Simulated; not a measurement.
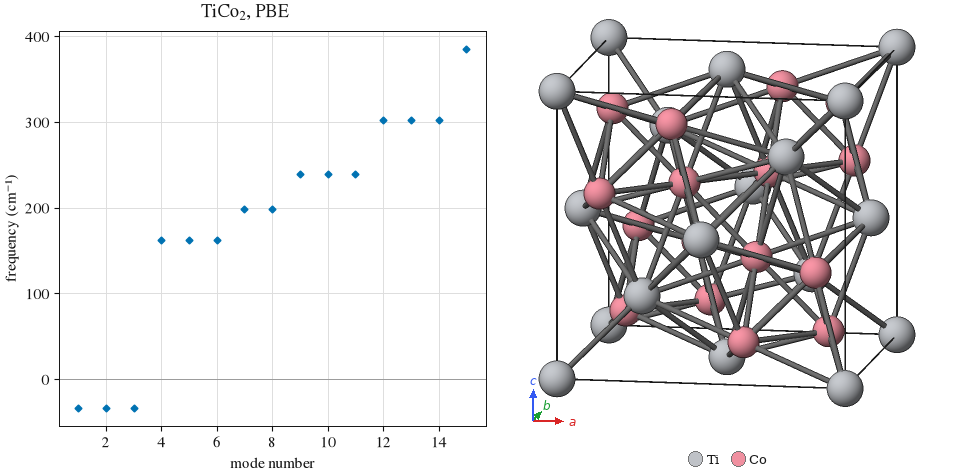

Zone-centre optical phonon frequencies (the three acoustic modes are left out) for TiCo₂, space group Fd-3m (No. 227). Imaginary frequencies are drawn as negative. The conventional cell is drawn beside the plot.

Three modes are imaginary, the softest at 33.8i cm⁻¹, so the structure is dynamically unstable. The highest mode lies at 385.6 cm⁻¹. The optical modes lie at 33.8i (×3), 161.9 (×3), 198.8 (×2), 239.1 (×3), 302.3 (×3), 385.6 cm⁻¹.

Method: harmonic phonon frequencies at the zone centre with atoms at rest in the given cell, without the long-range term of polar modes, the three translations left out, imaginary frequencies are negative; plane waves with PAW datasets, Γ-centred k mesh. Level: PBE, no spin polarisation.

- wave cutoff: 420 eV
- k mesh: 10×10×10
- occupations: Gaussian
- smearing width: 0.2 eV
- volume relative to the relaxed cell: 0.98
- phonon method: linear response

Structure:
```yaml
crystal:
  lattice:
    - [0.00000, 3.30519, 3.30519]
    - [3.30519, 0.00000, 3.30519]
    - [3.30519, 3.30519, 0.00000]
  atoms:
    - { symbol: Ti, position: [0.50000, 0.50000, 0.50000] }
    - { symbol: Ti, position: [0.75000, 0.75000, 0.75000] }
    - { symbol: Co, position: [0.12500, 0.12500, 0.12500] }
    - { symbol: Co, position: [0.62500, 0.12500, 0.12500] }
    - { symbol: Co, position: [0.12500, 0.12500, 0.62500] }
    - { symbol: Co, position: [0.12500, 0.62500, 0.12500] }
```

Keep in mind: metal sensitive to the k mesh; no spin polarisation, a magnetic state may lie lower.

Timing: the PBE phonon run behind this took 3.7 min of wall time on 2 threads of Intel Xeon at 2.7 GHz, with a peak memory of 3.8 GiB. The command was `dft run input.yaml --threads 2 --pin off --max-ram 7168MiB --backend cpu --events-out ev --progress --plain --runs-dir out`. The host was shared, and the program was a development build.
